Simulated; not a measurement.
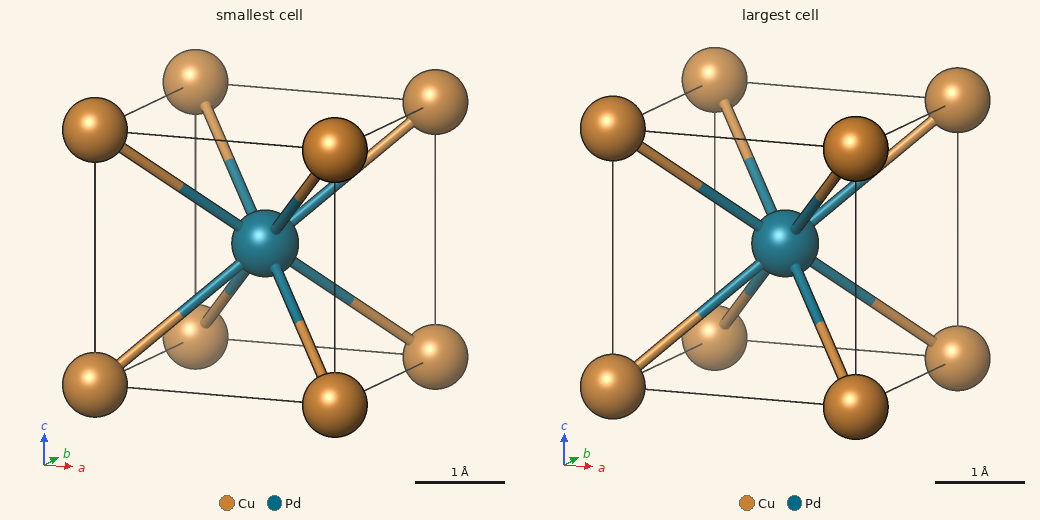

CuPd, caesium chloride (CsCl, B2) type, space group Pm-3m (No. 221), relaxed (cell and atoms, zero pressure) with four choices of dispersion term on top of PBEsol; the smallest and the largest of the relaxed conventional cells are drawn to one scale (sticks follow a distance rule). The start was a structure as deposited in the Crystallography Open Database.

Alike in all runs: unnamed code; functional PBEsol; potentials built-in PAW; cutoff 420 eV; k mesh 9 × 9 × 9 on the run's cell of 2 atoms; occupations fermi-dirac, width 0.05 eV; no spin polarisation; no spin-orbit coupling. All runs are metallic.

```tsv
level	volume (Å³/atom)	a (Å)
D3(BJ)-ATM	12.66	2.936
D3(BJ)	?	?
none	12.99	2.962
D4	12.76	2.944
```

Question: What does D3(BJ) give?

Answer: Volume 12.50 Å³/atom; a 2.924 Å. That is the smallest volume of all.

Question: Order the levels by the relaxed volume, smallest first.

Answer: D3(BJ) (12.50 Å³/atom), D3(BJ)-ATM (12.66 Å³/atom), D4 (12.76 Å³/atom), none (12.99 Å³/atom). Rows within a few tenths of a per cent can't be told apart.

Caveat: the plane-wave basis is chosen anew once the cell has moved, so the energies of steps on either side of that aren't comparable; pairwise dispersion terms can overbind metals strongly.

Timing: 4 timed runs behind this (inputs of 2 atoms) took 1.6 to 2.8 s of wall time each, on 2 threads of Intel Xeon 6975P-C (Granite Rapids). Of these: PBEsol cell relaxation, 1.6 s; PBEsol+D3(BJ) cell relaxation, 2.5 s; PBEsol+D4 cell relaxation, 2.8 s. This isn't a like-for-like benchmark. The hosts were shared, and the program was a development build.
